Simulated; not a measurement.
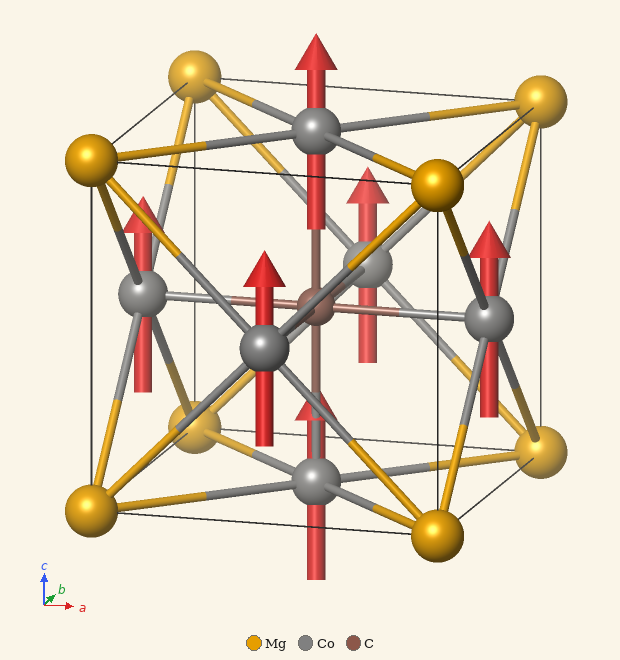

The figure gives a ball-and-stick picture of the atoms, viewed slightly off an axis. The wireframe shows the simulation cell. Arrows are the site magnetic moments above 0.25 μB (those induced on non-metal atoms are left out); longer means larger, and red and blue are up and down (without spin-orbit coupling the axis itself is arbitrary).

This is the state reached for MgCo3C. Electronic-structure method: DFT PBE, scalar-relativistic, plane waves, PAW. Parameters: cutoff 420 eV, a 10×10×10 sampling of the Brillouin zone, Gaussian smearing of 0.1 eV, collinear spins.

### What is the magnetic arrangement?

Ferromagnetic (within this cell). Site moments: 3 Co +0.4 μB. The net spin moment of the whole cell is 1.1 μB.

Origin of the cell: a structure listed in the Materials Project. The final geometry of a relaxation with the program, DFT PBE, scalar-relativistic, plane waves, PAW is shown.

Cost: the PBE cell relaxation behind this (5 atoms in its input) took 84 s on one thread of Arm Neoverse V2, with a peak memory of 0.47 GiB. The host was shared, and the program was a development build.
